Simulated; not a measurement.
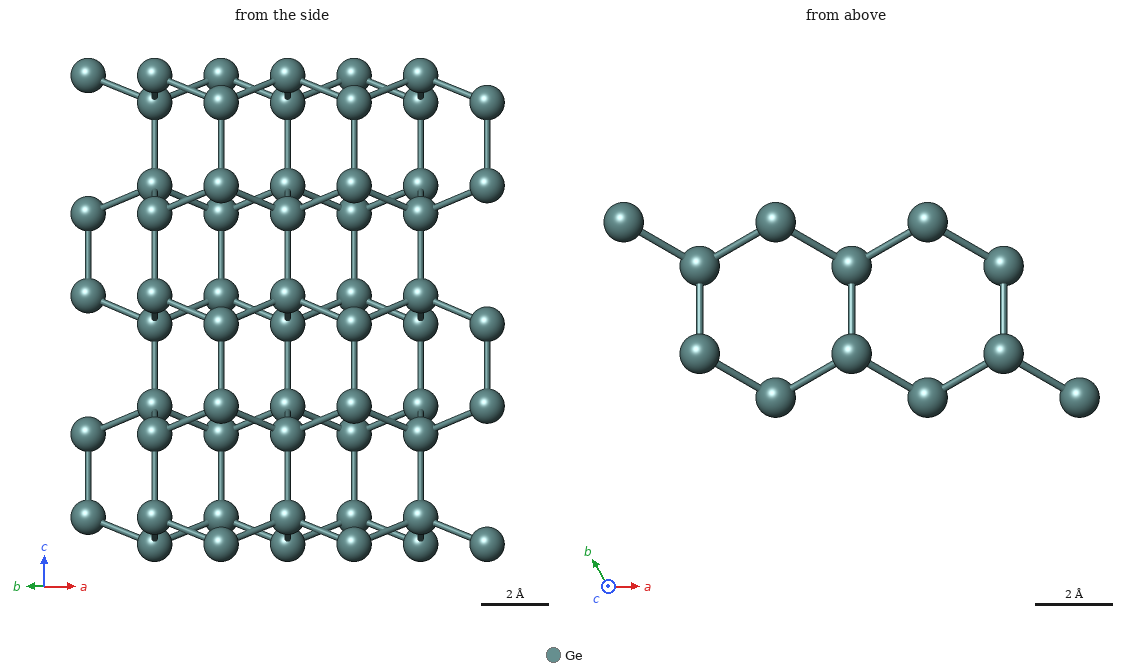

A ball-and-stick picture of a periodic slab, seen from the side and from above. The surface normal points up in side views; the vacuum is left out. 3×2 cells are drawn in the plane, with atoms at the edges repeated.

The cell holds 10 Ge. The slab was cut from bulk Ge (P6_3/mmc).

Q: Estimate the thickness.

A: About 14 Å from the lowest to the highest atom.

Q: State the number of planes and their content from above.

A: Ten planes: Ge / Ge / Ge / Ge / Ge / Ge / Ge / Ge / Ge / Ge.

Q: Which (hkl) is this?

A: (0 0 1).

Theory: DFT PBEsol, scalar-relativistic, plane waves, PAW. Numerical settings: 420 eV cutoff, 9×9×1 k-mesh, Gaussian smearing of 0.1 eV, no spin polarisation.

Q: How large is the work function at the top and at the bottom?

A: 4.75 eV on both faces.

Starting structure: a structure based on an entry of the Materials Project, from which, or from its relaxed cell, a slab was cut. The atoms were relaxed in a fixed cell with DFT PBEsol, scalar-relativistic, plane waves, PAW.

The PBEsol relaxation behind this (10 atoms in its input) took 1.9 min on one thread of Intel Xeon Platinum 8175M (Skylake/Cascade Lake), with a peak memory of 0.76 GiB. The host was shared, so the time is rough. The program was a development build.
